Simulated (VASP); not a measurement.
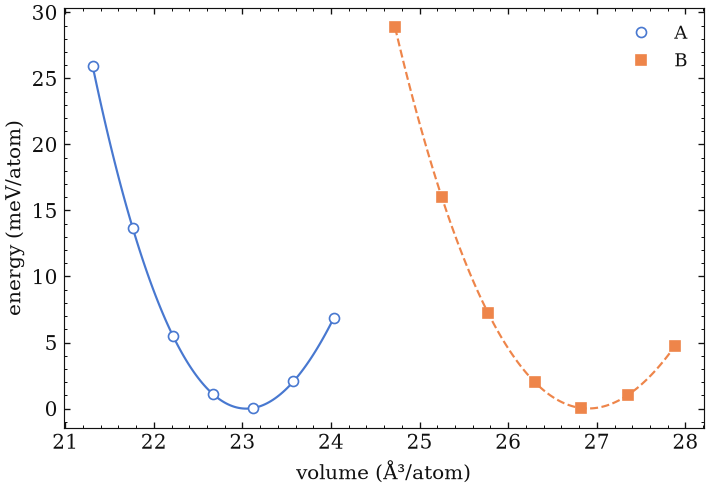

The figure compares two calculations of the energy against volume, each curve from its own zero. The first is for MgSe, space group P6_3mc (No. 186).

The cell holds 4 atoms.

Computed with VASP 6.6.1: plane-wave DFT, no spin polarisation; energies at scaled volumes of the given cell, shape and fractions fixed, counted from the fit's minimum, third-order Birch-Murnaghan fit. Level: PBE.

k mesh 7×7×4; occupations Fermi–Dirac; smearing width 0.05 eV; potentials VASP PAW PBE potentials, recommended; wave cutoff 520 eV.

In the second, Se is replaced by S on all its sites, which gives MgS in the same structure. The second calculation uses k mesh 8×8×4.

### Which of A and B is the second calculation, and what did the change do?

A. The equilibrium volume falls from 26.90 to 23.04 Å³/atom (−14 %) and the bulk modulus rises from 45.3 to 55.8 GPa (+23 %).

For both, limits of the calculation: the atomic fractions, and in a volume scan the shape, are frozen while scaling, which makes layered, chain and framework solids too stiff.

V0 and the bulk modulus come from third-order Birch–Murnaghan fits.

Wall-clock times with 4 atoms in the input: PBE single point (2 runs), 49 to 55 s each; PBE equation of state (14 runs), 41 s to 7 min each. They ran on one MPI rank of Intel Xeon Platinum 8375C (Ice Lake). Launch command: `mpirun -np 1 vasp_std > vasp.out`. The times give a sense of scale, and aren't a controlled comparison. The hosts were shared with other jobs, which can slow a run.
